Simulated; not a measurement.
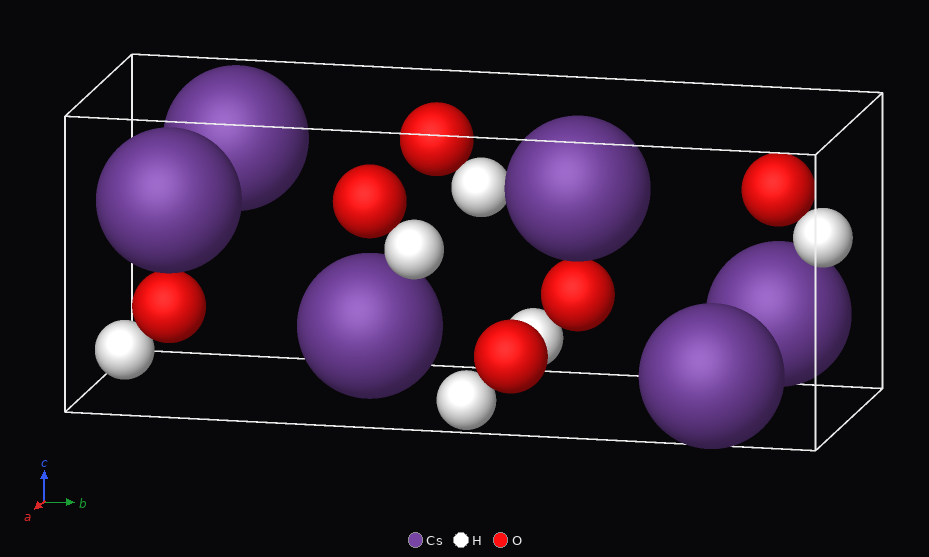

A spheres-only rendering, viewed slightly off an axis. One conventional unit cell is outlined, and atoms on its boundary appear in each equivalent place.

CsHO, space group Cmc2_1 (No. 36), a = 4.333 Å, b = 11.427 Å, c = 4.493 Å, α = 90.00°, β = 90.00°, γ = 90.00°. The initial geometry was a structure listed in the Materials Project. Earlier steps of the study, as a rule a relaxation of our own, may have changed the cell and positions, so they can lie some per cent off the listed ones. It was run through an electronic-structure code as a DFT input.

This one geometry was computed with an electronic-structure code (DFT, plane waves, PAW) at three levels of theory: r2SCAN, PBE and HSE06. It was relaxed beforehand with r2SCAN.

> Which level gives the highest pressure at this volume, and what does that say about its equilibrium volume?

Highest: PBE (1.6 GPa), which points to the largest equilibrium volume. Lowest, with the smallest volume: r2SCAN (0.0 GPa) and HSE06 (0.4 GPa). Levels within 0.5 GPa of each other can't be told apart.

> How does the band gap change with the level of theory?

PBE: a gap of 3.88 eV, direct; r2SCAN: a gap of 4.53 eV, indirect; HSE06: a gap of 5.43 eV, indirect, though the smallest direct gap is only 1 meV larger.

> Collect the results in a table.

| level | cutoff (eV) | k-mesh of the run's cell | gap (eV) | pressure (GPa) |
| --- | --- | --- | --- | --- |
| r2SCAN | 500 | 6×6×6 | 4.53 | 0.0 |
| PBE | 420 | 6×6×6 | 3.88 | 1.6 |
| HSE06 | 420 | 4×4×4 | 5.43 | 0.4 |

Gaps are taken on the k-mesh, the band path or extra points of each run.

Wall time of the runs with 6 atoms in the input: PBE single point, 7.7 s; r2SCAN single point, 16 s; HSE06 single point, 3.4 min. They ran on 4 threads of Intel Xeon at 2.5 GHz (Skylake/Cascade Lake). Launch command: `dft run input.yaml --threads 4 --pin off --max-ram 4608MiB --backend cpu --events-out ev --progress --plain --runs-dir out`. The times give a sense of scale, and aren't a controlled comparison. The hosts were shared, so the times are rough. The program was a development build.
